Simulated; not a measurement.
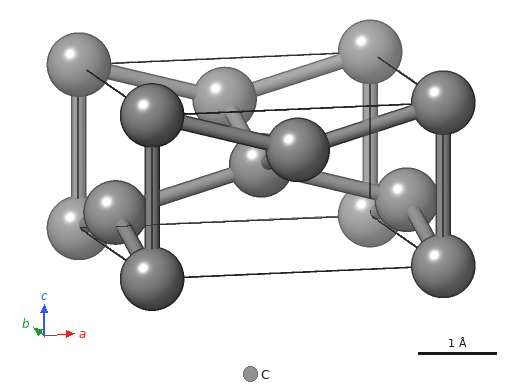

An orthographic ball-and-stick view of the structure, slightly off an axis. The outline marks the conventional unit cell.

The box has a = 3.88 Å, b = 3.88 Å, c = 2.14 Å, α = 90.00°, β = 90.00°, γ = 90.00°.

Sticks mark C–C up to 2.31 Å (cut-off distances).

**How many atoms count towards one cell?**

4 (carbon), counting shared atoms by their share.

**What kind of lattice is this?**

Body-centred tetragonal.

**Give the space group.**

I4_1/amd (No. 141), with C on 4a.

**Name the structure type.**

Β-tin type.

**What is the topology of the bonding, in broad terms?**

The bonds build a three-dimensional framework.

The structure was taken from a structure listed in the Materials Project, with elements exchanged, so it need not be a known form of the compound. The cell was then strained or its atoms displaced on purpose. An electronic-structure calculation with the program was run on it.

At this level of theory the cell isn't at rest (stretched, at -53 GPa), so its distances can differ from those at equilibrium, the more so the softer the solid.

Time and hardware: the PBE single point behind this (2 atoms in its input) took 9.4 s (wall time) on one thread (processor not recorded). The program was a development build.
